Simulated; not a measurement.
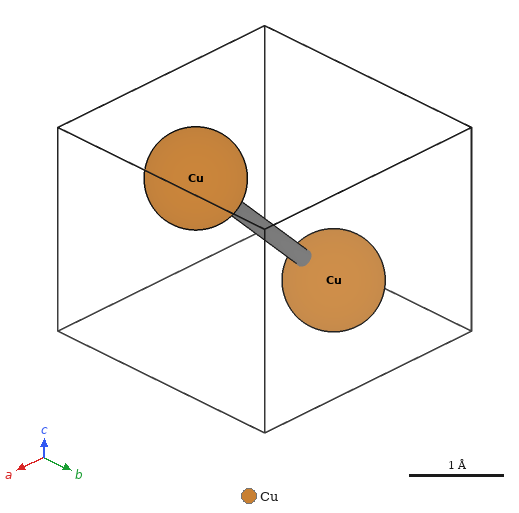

A ball-and-stick rendering, viewed along [111]. Thin lines show the conventional unit cell, with boundary atoms drawn in all their periodic places.

Unit-cell dimensions: a = 2.57 Å, b = 2.57 Å, c = 4.19 Å, α = 90.00°, β = 90.00°, γ = 120.00°.

### Count the atoms in the cell.

2 (copper), counting shared atoms by their share.

### Is the bonded network molecular, chain-like, layered or three-dimensional?

The bonds build a three-dimensional framework.

Provenance: a structure listed in the Materials Project. Earlier steps of the study, as a rule a relaxation of our own, may have changed the cell and positions, so they can lie some per cent off the listed ones. It went into a calculation with the program.

Cost: the PBE single point behind this (32 atoms in its input) took 54 s on 4 threads of Intel Xeon Platinum 8375C (Ice Lake), with a peak memory of 3.6 GiB. The host was shared, and the program was a development build.
